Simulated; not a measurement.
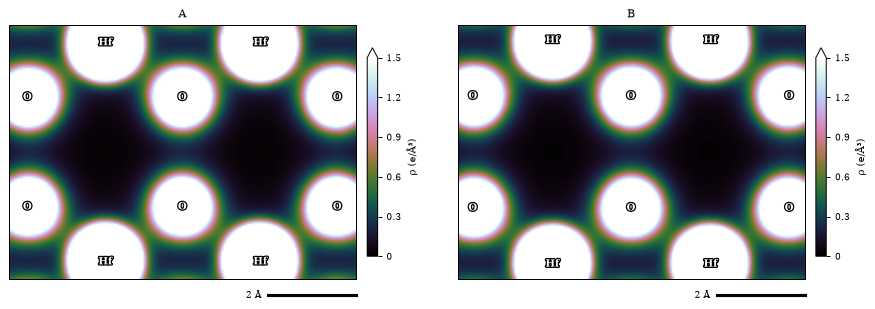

HfO$_{2}$. The valence charge density (pseudo) of two cells that differ in size, on the (101̄) plane of each (indices in the axes of the calculation cell), at one length scale and on one colour scale; one has 10.5 and the other 11.2 Å³ an atom.

The calculation used an electronic-structure code, DFT, PBE, plane-wave PAW, default files, scalar-relativistic, frozen cores.

In a PAW calculation such maps are meaningful between the atoms, not at the nuclei.

The larger cell:

```
Hf O
1.0
     0.00000    2.55750    2.55750
     2.55750    0.00000    2.55750
     2.55750    2.55750    0.00000
Hf O
1 2
Direct
  0.00000 0.00000 0.00000
  0.25000 0.25000 0.25000
  0.75000 0.75000 0.75000
```

The smaller cell: a = 3.543 Å, b = 3.543 Å, c = 3.543 Å, α = 60.00°, β = 60.00°, γ = 60.00°.

Q: Which is the denser cell? Describe the effect of the change.

A: Panel A is the smaller cell, by 6 % in volume. From the larger cell to the smaller, Hf–O goes from 2.21 to 2.17 Å, and the density at its midpoint from 0.55 to 0.61 e/Å³; the pressure goes from −2.5 to 14 GPa; the Kohn–Sham gap goes from 3.7 eV to 3.9 eV.

Of two timed runs behind this (inputs of 3 atoms), the shorter needed 7.7 s of wall time and the longer 7.9 s, on one thread of Intel Xeon at 2.5 GHz (Skylake/Cascade Lake). The hosts were shared with other jobs. The program was a development build.
